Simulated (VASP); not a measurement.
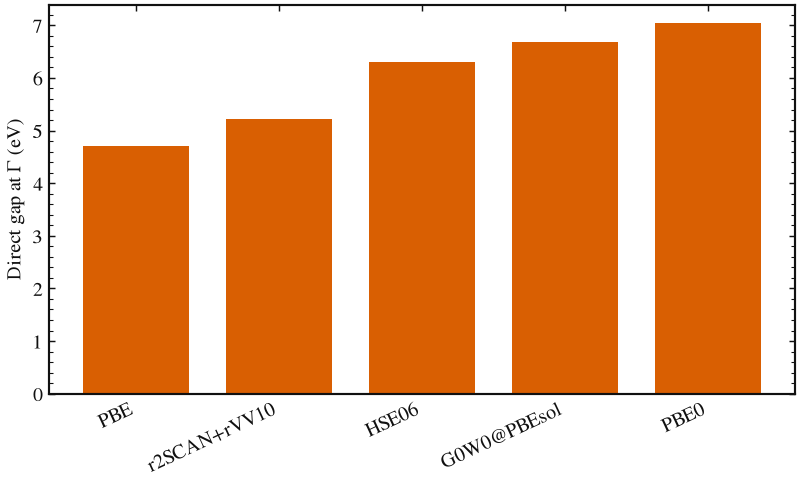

Direct gap at Γ, by several methods on one cell of cubic perovskite-type HfPbO3, space group Pm-3m, 5 atoms in the cell; cubic a = 4.155 Å. All runs are without spin-orbit coupling and carry no moments. The smallest gap is indirect or lies off these points.

How do the methods rank at Γ?

From low to high: PBE 4.70, r2SCAN+rVV10 5.22, HSE06 6.31, G0W0@PBEsol 6.68, PBE0 7.04 eV.

| method | program | Γ (eV) |
| --- | --- | --- |
| PBE | VASP | 4.70 |
| r2SCAN+rVV10 | VASP | 5.22 |
| HSE06 | VASP | 6.31 |
| G0W0@PBEsol | VASP | 6.68 |
| PBE0 | VASP | 7.04 |

Settings. PBE: VASP PAW PBE potentials, release 54 (Pb_d, Hf_pv, O), 7×7×7 k mesh, 520 eV cutoff, Gaussian smearing of 0.02 eV (VASP). r2SCAN+rVV10: VASP PAW PBE potentials, release 64 (Pb, Hf, O), 7×7×7 k mesh, 500 eV cutoff, Gaussian smearing of 0.05 eV (VASP 6.6.1). HSE06: VASP PAW PBE potentials, release 64 (Pb_d, Hf_pv, O), 4×4×4 k mesh, 520 eV cutoff, Gaussian smearing of 0.02 eV (VASP 6.6.1). G0W0@PBEsol: PBEsol, VASP PAW PBE potentials, release 64 (Pb_d_GW, Hf_sv_GW, O_GW), 4×4×4 k mesh, 500 eV cutoff, Gaussian smearing of 0.01 eV (VASP 6.6.1), G0W0 with GW iterations 1, cutoff of the response function 150 eV, frequency points 50 and empty bands 299. PBE0: VASP PAW PBE potentials, release 64 (Pb_d, Hf_pv, O), 4×4×4 k mesh, 520 eV cutoff, Gaussian smearing of 0.02 eV (VASP).

These are five of the 12 methods that were run on this cell. Spin-orbit coupling is left out, which matters for Pb and Hf. HfPbO3 is cubic only at high temperature; at room temperature it is distorted. r2SCAN+rVV10, HSE06, G0W0@PBEsol and PBE0: the PAW data sets were made with another functional. HSE06 and PBE0: the k mesh is thin for exact exchange. G0W0@PBEsol: bands, screening cutoff and mesh are small and nothing is extrapolated, so the quasiparticle values aren't converged. Over all k points computed the smallest gap is 2.70 eV in PBE, 3.09 eV in r2SCAN+rVV10, 3.54 eV in HSE06, 3.40 eV in G0W0@PBEsol and 4.19 eV in PBE0, and a mesh with an odd division can miss a smaller one. The GW values are at finite bands, cutoffs and mesh, short of the basis limit.

Cost: 5 timed runs behind this (inputs of 5 atoms) took 24 s to 20 min of wall time each (median 9.7 min), on 1 to 4 MPI ranks of various AMD EPYC and Intel Xeon processors. For example: PBE single point, 24 s on one MPI rank; PBE0 band structure, 17 min on 4 MPI ranks; HSE06 band structure, 20 min on 4 MPI ranks. Launch command of the longest: `mpirun -np 4 vasp_std > vasp.out`. Each time covers all that its run computed. The hosts were shared, so the times are rough.
